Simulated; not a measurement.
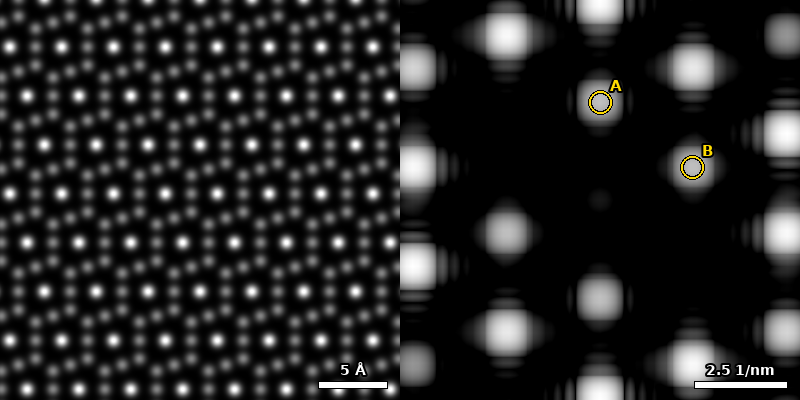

Z-contrast image of Co (Fd-3m, No. 227) along [110]. Simulated incoherent Z contrast: every atom adds Z^1.7 spread by a probe of 0.80 Å full width; channelling and multiple scattering are left out. The probe carries 15 % of its weight in a tail 2.5 times as wide. Atomic positions: the end point of a relaxation with the program, DFT PBEsol, scalar-relativistic, plane waves, PAW.

The right panel is the modulus of the image's Fourier transform on a logarithmic scale.

a = 6.414 Å, b = 6.414 Å, c = 6.414 Å, α = 90.00°, β = 90.00°, γ = 90.00°

Q: Index the marked spots and give their plane spacings (the zone axis points at the viewer; indices equivalent by symmetry, or all signs reversed, are as good).

A: (1 -1 -1), d = 3.70 Å; B: (1 -1 1), d = 3.70 Å. A and B enclose 71°, and every spot obeys the zone law hu + kv + lw = 0 for [110].

Run time: the PBEsol cell relaxation behind this (6 atoms in its input) took 3 min of wall time on one thread (processor not recorded). The program was a development build.
